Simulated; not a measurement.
# TiO₂: what the fields show

```
Ti O
1.0
     3.36712   -3.36712    0.00000
     3.36712    3.36712    0.00000
     0.00000    0.00000    5.20532
Ti O
4 8
Direct
  0.00000 0.50000 0.50000
  0.50000 0.00000 0.50000
  0.00000 0.00000 0.00000
  0.50000 0.50000 0.00000
  0.75000 0.25000 0.66265
  0.25000 0.75000 0.66265
  0.75000 0.75000 0.83735
  0.25000 0.25000 0.83735
  0.25000 0.25000 0.33735
  0.75000 0.75000 0.33735
  0.25000 0.75000 0.16265
  0.75000 0.25000 0.16265
```

Space group P4₂/nmc; a cell that goes back to a database of computed crystals (as listed there, or changed since), not necessarily the ambient phase; computed without spin polarisation.

Method: DFT r2SCAN, scalar-relativistic, plane waves, PAW.

Core electrons are frozen (PAW), and the valence fields are smoothed inside the atomic spheres.

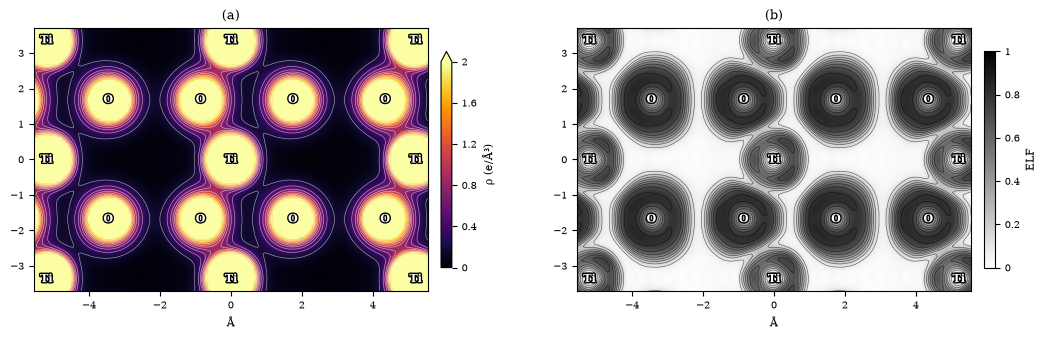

Figure 1. (a) valence charge density (pseudo); (b) electron localisation function on the (110) plane of the calculation cell.

> Read the bonding off the picture.

- The plane passes through Ti and O nuclei.
- Ti–O (1.88 Å): ρ at the midpoint is about 0.87 e/Å³; the ELF peaks at about 0.80 in the valence shell of O, 0.6 Å from its nucleus, and is about 0.25 at the midpoint: no shared electron pair shows on this line.
- Between the atoms the lowest density in this plane is 0.03 e/Å³.
- The features right at Ti lie inside the PAW spheres, where the map follows smoothed inner orbitals and isn't to be read closely.

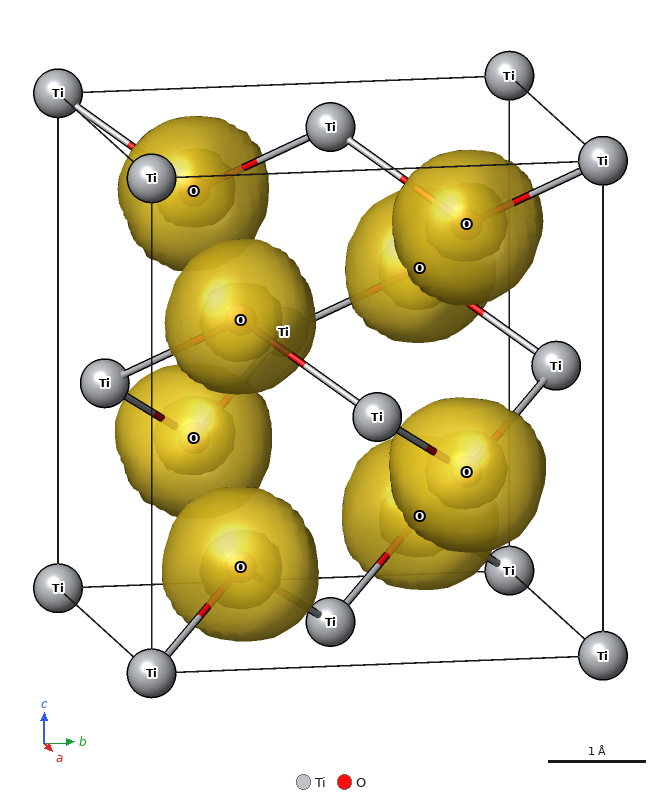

Figure 2. Isosurface of the electron localisation function at 0.75 (yellow), seen slightly off an axis. Only the valence region is drawn (cores and ρ < 0.01 e/Å³ removed). Sticks mark near contacts.

> Where are the electrons localised?

At this value the surface marks out eight regions wrapped around O (the valence shell of each), counted in one cell of 12 atoms. Regions shared between cells count once.

> Does the calculation give a band gap?

It is gapped, with a Kohn–Sham gap of 2.9 eV on the k-point mesh (the band edges may lie off the mesh, which would make the gap smaller).

A run of the r2SCAN cell relaxation behind this (12 atoms in its input) took 32 s of wall time on 2 threads of Intel Xeon Platinum 8488C (Sapphire Rapids), with a peak memory of 0.85 GiB. Command: `dft run input.yaml --threads 2 --pin off --max-ram 5120MiB --backend cpu --events-out ev --progress --plain --runs-dir out`. The host was shared, and the program was a development build.
